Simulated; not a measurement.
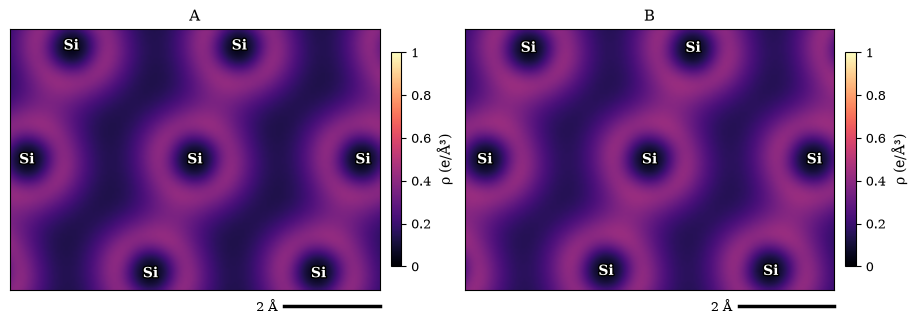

Si. The valence electron density of two cells that differ in size, on the (001) plane of each (indices in the axes of the calculation cell), at one length scale and on one colour scale; one has 13.1 and the other 13.9 Å³ an atom.

These are results of an electronic-structure code, DFT, PBE, PAW with the program's default frozen-core files, scalar-relativistic, not measurements.

The larger cell:

```
CELL_PARAMETERS angstrom
-2.26591 2.38419 1.28344
2.26591 -2.38419 1.28344
2.26591 2.38419 -1.28344
ATOMIC_POSITIONS crystal
Si 0.80700 0.55700 0.25000
Si 0.19300 0.44300 0.75000
```

The smaller cell: a = 3.460 Å, b = 3.460 Å, c = 3.460 Å, α = 100.15°, β = 95.05°, γ = 137.37°.

Q: Which panel shows the smaller cell, and what does the compression change?

A: Panel B is the smaller cell, by 6 % in volume. From the larger cell to the smaller, one Si–Si contact goes from 2.57 to 2.52 Å, and the density at its midpoint from 0.36 to 0.39 e/Å³; the pressure goes from 12 to 23 GPa.

Run times: of two timed runs behind this (inputs of 2 atoms), the shorter took 13 s of wall time and the longer 14 s, on one thread of Arm Neoverse V1. The hosts were shared with other jobs. The program was a development build.
